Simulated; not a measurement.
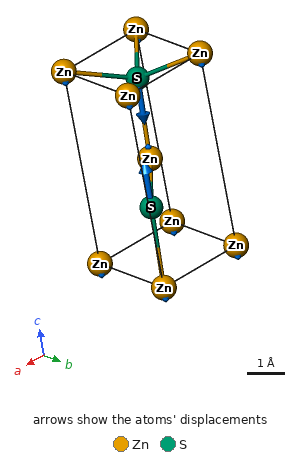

Normal modes of solid ZnS, space group F-43m (No. 216), at the zone centre of a doubled cell. The levels lie at 70 (×2), 195, 279 (×3), 293 (×2), 335 cm⁻¹. One mode is drawn. Displacements are drawn as blue arrows; their common scale and sign are arbitrary. A ball-and-stick model of the cell of the calculation, seen from a free direction.

Computed with DFT PBEsol, scalar-relativistic, plane waves, PAW. Set-up: plane-wave cutoff 420 eV; k-point mesh 12 × 12 × 8; occupations gaussian; smearing width 0.05 eV; no spin polarisation.

Frequencies are those without the non-analytic (LO–TO) term.

### Which of these frequencies is the drawn mode's?

The level at 335 cm⁻¹. This is a non-degenerate mode, the highest level (the three translations aside). All motion is along [1 1 −3] of the drawn cell; atoms of one kind move against one another, with no net shift of any sublattice; it stretches short S–Zn bonds (2.32 Å); the kinetic energy is shared as S 96 %, Zn 4 %. It changes sign from one half of the doubled cell to the other: it belongs to the zone boundary, q = (0, 0, 1/2) in the reciprocal vectors of the undoubled cell.

Run time: the PBEsol phonon run behind this took 5.4 min on 2 threads of Arm Neoverse V1, with a peak memory of 1.2 GiB. The command was `dft run input.yaml --threads 2 --pin off --max-ram 5120MiB --backend cpu --events-out ev --progress --plain --runs-dir out`. The host was shared with other jobs. The program was a development build.
